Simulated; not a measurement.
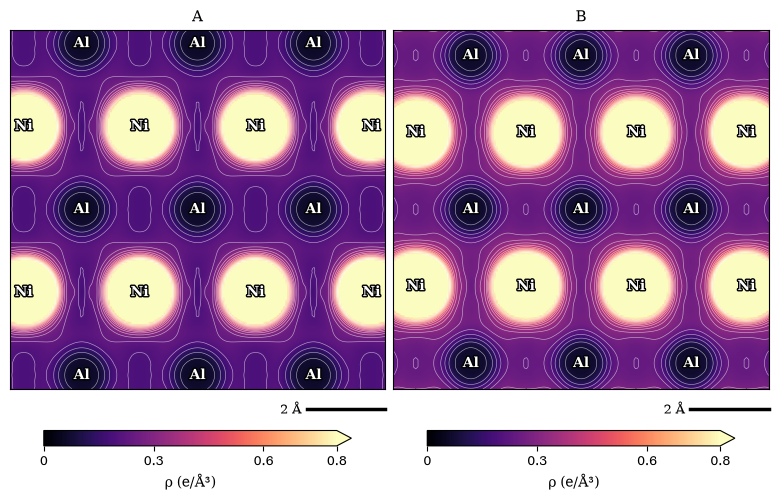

AlNi. The valence pseudo-density of two cells that differ in size and shape, on the (101̄) plane of each (indices in the axes of the calculation cell), at one length scale and on one colour scale: A has 13.4 Å³ an atom and B 10.9.

These are results of an electronic-structure code, DFT PBE, scalar-relativistic, plane waves, PAW, not measurements.

> What changes from the larger cell to the smaller?

From the larger cell to the smaller, the shortest Al–Ni contact goes from 2.59 to 2.42 Å, and the density at its midpoint from 0.26 to 0.34 e/Å³; the pressure goes from −13 to 20 GPa.

Time and hardware: of two timed runs behind this (PBE single point), the shorter needed 5.8 s of wall time and the longer 7 s, on 2 threads of Arm Neoverse V2. Shared hosts; development build.
